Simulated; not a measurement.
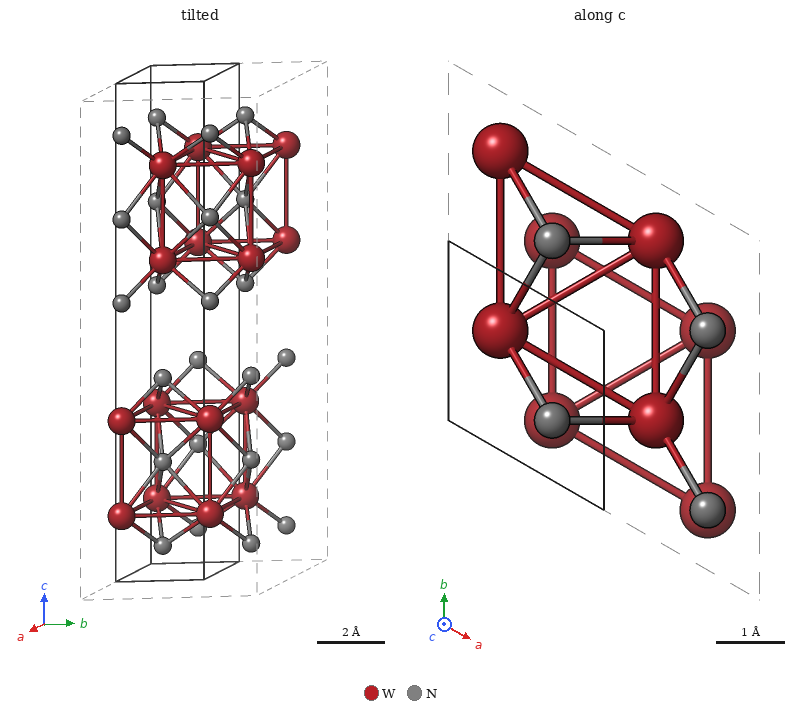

A ball-and-stick rendering, viewed slightly off an axis and along the c axis. The solid frame is a single conventional unit cell within a 2×2×1 block.

W2N3, space group P6_3/mmc (No. 194), a = 2.66 Å, b = 2.66 Å, c = 15.30 Å, α = 90.00°, β = 90.00°, γ = 120.00°.

Electronic-structure method: DFT PBE+D3(BJ), scalar-relativistic, plane waves, PAW. Parameters: an energy cutoff of 420 eV, an 18×18×4 grid in reciprocal space, Gaussian smearing of 0.15 eV, no spin polarisation.

What does the calculation say: metal or gapped?

Answer. No gap: in this calculation bands cross the Fermi level.

State the hydrostatic pressure.

Answer. The computed pressure is 83.4 GPa (compressed: it would expand). The stress isn't hydrostatic: its largest component is 105.8 GPa in size.

The structure was taken from a structure listed in the Materials Project. The cell was then strained or its atoms displaced on purpose. The program was used for an electronic-structure calculation on it.

At this level of theory the cell isn't at rest (compressed, at 83 GPa and forces up to 3.6 eV/Å), so its distances can differ from those at equilibrium, the more so the softer the solid.

Cost: the PBE+D3(BJ) single point behind this (10 atoms in its input) needed 51 s on 2 threads of Intel Xeon at 2.5 GHz (Skylake/Cascade Lake), with a peak memory of 0.66 GiB. The command was `dft run input.yaml --threads 2 --pin off --max-ram 5120MiB --backend cpu --events-out ev --progress --plain --runs-dir out`. The host was shared, and the program was a development build.
